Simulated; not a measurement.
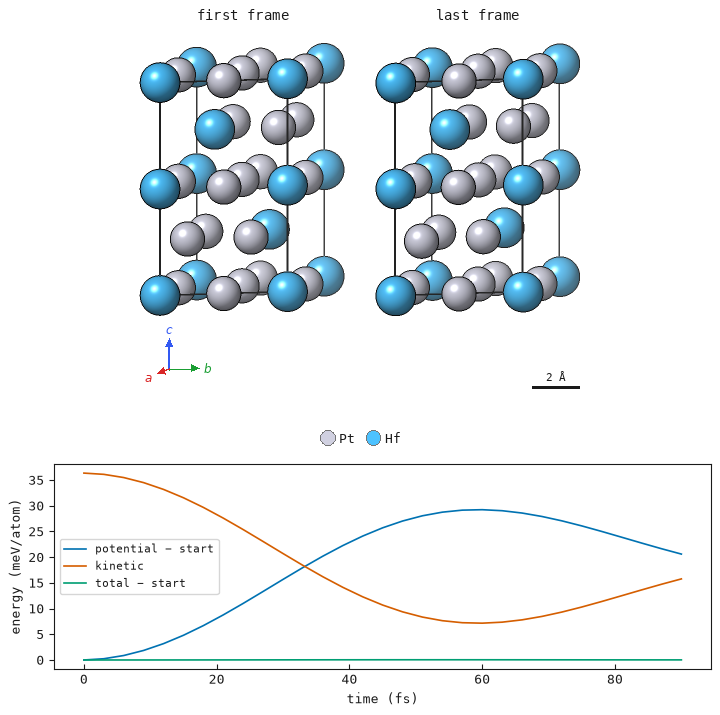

Molecular dynamics of a 16-atom cell of HfPt3 (set up in P6_3/mmc), 90 fs long. Style: spheres-only. Shown: the simulation cell, slightly off an axis.

The calculation used DFT, PAW plane waves, PBE. Set-up: plane-wave cutoff 420 eV; k-point mesh 3 × 3 × 2; Fermi-Dirac smearing 0.05 eV; constant energy (NVE); velocities drawn for 300 K; time step 3 fs.

Input file:
```yaml
crystal:
  lattice:
    - [5.651273, 2.9e-07, 0.0]
    - [-2.82563675, 4.89414686, 0.0]
    - [0.0, 0.0, 9.232953]
  atoms:
    - { symbol: Pt, position: [0.5, 0.0, 0.0] }
    - { symbol: Pt, position: [0.5, 0.5, 0.5] }
    - { symbol: Pt, position: [0.0, 0.5, 0.0] }
    - { symbol: Pt, position: [0.5, 0.0, 0.5] }
    - { symbol: Pt, position: [0.5, 0.5, 0.0] }
    - { symbol: Pt, position: [0.0, 0.5, 0.5] }
    - { symbol: Hf, position: [0.3333, 0.6667, 0.25] }
    - { symbol: Hf, position: [0.6666, 0.3333, 0.75] }
    - { symbol: Hf, position: [0.0, 0.0, 0.0] }
    - { symbol: Hf, position: [0.0, 0.0, 0.5] }
    - { symbol: Pt, position: [0.833, 0.666, 0.25] }
    - { symbol: Pt, position: [0.167, 0.833, 0.75] }
    - { symbol: Pt, position: [0.334, 0.167, 0.25] }
    - { symbol: Pt, position: [0.167, 0.334, 0.75] }
    - { symbol: Pt, position: [0.833, 0.167, 0.25] }
    - { symbol: Pt, position: [0.666, 0.833, 0.75] }
kpoints:
  mp_grid: { grid: [3, 3, 2] }
magnetization:
  spin_polarized: false
scf:
  occupations: { method: fermi_dirac, width: 0.05 }
hamiltonian:
  pseudopotentials: { kind: paw }
  xc: pbe
basis:
  ecutwfc: 420
md:
  timestep: 3.0
  n_steps: 30
  ensemble: nve
  temperature: 300.0
  initial_velocities: maxwell_boltzmann
  seed: 705890
```

Launched with:
```bash
dft run input.yaml --threads 2 --pin off --max-ram 2560MiB --backend cpu --events-out ev --progress --plain --runs-dir out
```

> How well is the energy conserved, and can the run be trusted?

The total energy stays between 0 and 0.044 meV per atom of its start. A straight-line fit has a slope that amounts to +0.028 meV per atom over 90 fs (0.2 % of the mean kinetic energy), and the ripple about it is 0.1 % of the kinetic energy's fluctuation. With a drift under 2 % and a ripple under 7 %, the integration is accurate. Over the second half the temperature averages 83 K (spread ±22 K). The potential energy still changes at the end, so equilibrium isn't shown. The potential energy in the second half lies on average 26.3 meV per atom above the first frame.

Limits of the set-up: the k-point mesh may be coarse for a cell with partly filled bands.

The run behind this (16 atoms in its input) took 9.5 min (wall time) on 2 threads of Arm Neoverse V2. The host was shared, so the time is rough. The program was a development build.
